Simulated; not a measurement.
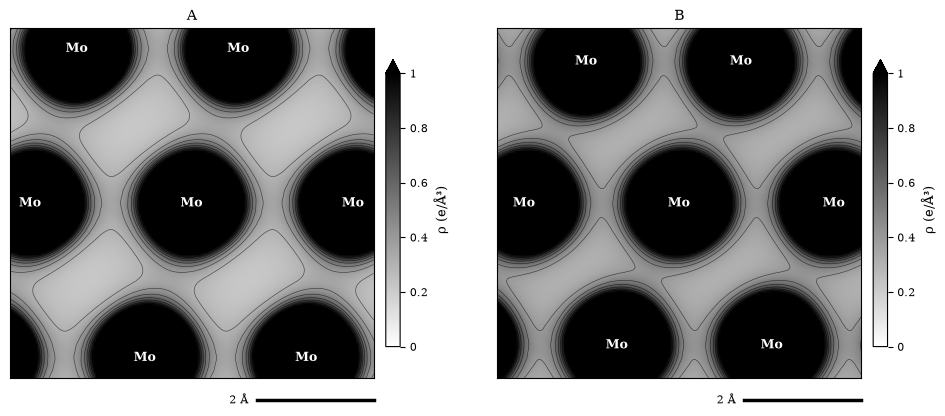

Mo. The valence charge density (pseudo) of two cells that differ in size and shape, on the (011̄) plane of each (indices in the axes of the calculation cell), at one length scale and on one colour scale: A has 16.3 Å³ an atom and B 14.3.

Space group I4/mmm; computed without spin polarisation.

Level of theory: DFT PBE, scalar-relativistic, plane waves, PAW.

> What changes from the larger cell to the smaller?

From the larger cell to the smaller, the shortest Mo–Mo contact goes from 2.77 to 2.65 Å, and the density at its midpoint from 0.35 to 0.42 e/Å³; the pressure goes from −7 to 31 GPa.

Run times: two timed runs behind this (PBE single point) took 9 s of wall time each, on one thread of Intel Xeon Platinum 8259CL (Skylake/Cascade Lake). The hosts were shared, and the program was a development build.
